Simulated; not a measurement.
```yaml
crystal:
  lattice:
    - [3.92693, 0.00000, 0.00000]
    - [0.00000, 3.92693, 0.00000]
    - [0.00000, 0.00000, 3.92693]
  atoms:
    - { symbol: Zn, position: [0.00000, 0.00000, 0.00000] }
    - { symbol: Zn, position: [0.50000, 0.50000, 0.00000] }
    - { symbol: Zn, position: [0.50000, 0.00000, 0.50000] }
    - { symbol: Zn, position: [0.00000, 0.50000, 0.50000] }
```

Space group Fm-3m; a cell that goes back to a database of computed crystals (as listed there, or changed since), not necessarily the ambient phase.

Method: DFT PBE, scalar-relativistic, plane waves, PAW.

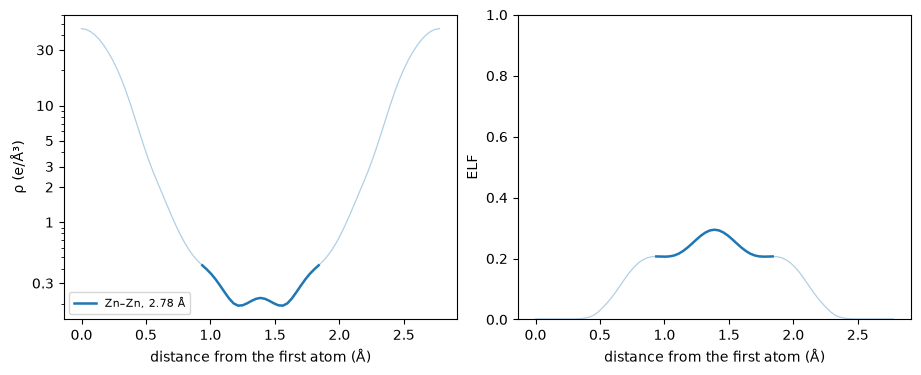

Zn. Valence pseudo-density and ELF along straight lines between neighbouring atoms. Thin, pale parts lie inside the atomic spheres.

In a PAW calculation such maps are meaningful between the atoms, not at the nuclei.

What can be read from the curves?

Zn–Zn (2.78 Å): ρ is about 0.22 e/Å³ halfway, with its minimum of 0.19 e/Å³ about 1.6 Å from Zn; the ELF is about 0.30 at the midpoint; no localised pair shows between them.

Cost: the PBE cell relaxation behind this needed 3.1 s of wall time on 2 threads of Arm Neoverse V1, with a peak memory of 0.3 GiB. The command was `dft run input.yaml --threads 2 --pin off --max-ram 5120MiB --backend cpu --events-out ev --progress --plain --runs-dir out`. The host was shared, and the program was a development build.
